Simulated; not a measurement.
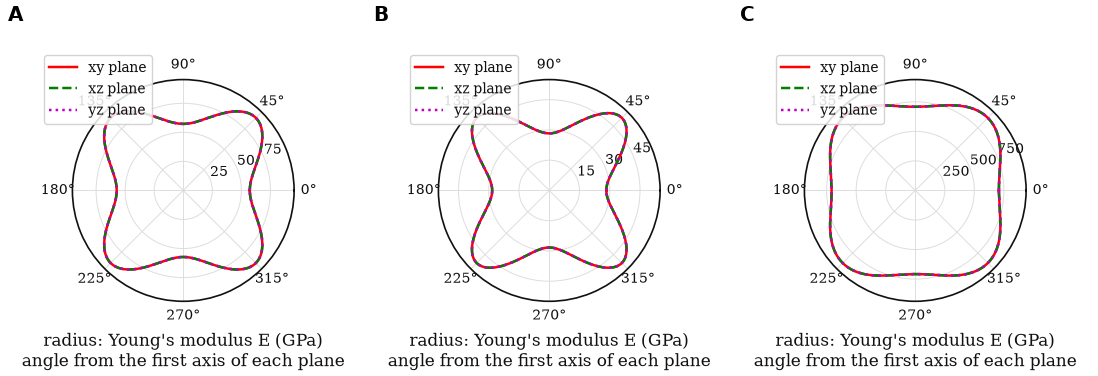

Each panel shows the Young's modulus as a function of direction in the xy, xz and yz planes for one of these solids: BN, F-43m (No. 216), 6.0 Å³/atom; CdS, F-43m (No. 216), 24.8 Å³/atom; InP, F-43m (No. 216), 25.2 Å³/atom.

Calculation: all-electron LAPW DFT, no spin polarisation; elastic constants in Voigt order on the axes of the given cell. Level: PBEsol.

> Which panel belongs to which solid?

A is InP (E along x, y, z: 57.3, 57.3, 57.3 GPa); B is CdS (E along x, y, z: 28.3, 28.3, 28.3 GPa); C is BN (E along x, y, z: 708, 708, 708 GPa).

For BN, limits of the calculation: cell stressed by over 3 GPa.

Time and hardware: 3 timed runs behind this (PBEsol elastic-constant) needed 47 s to 3.4 min of wall time each, on one thread of various Arm Neoverse and Intel Xeon processors. Shared hosts; development build.
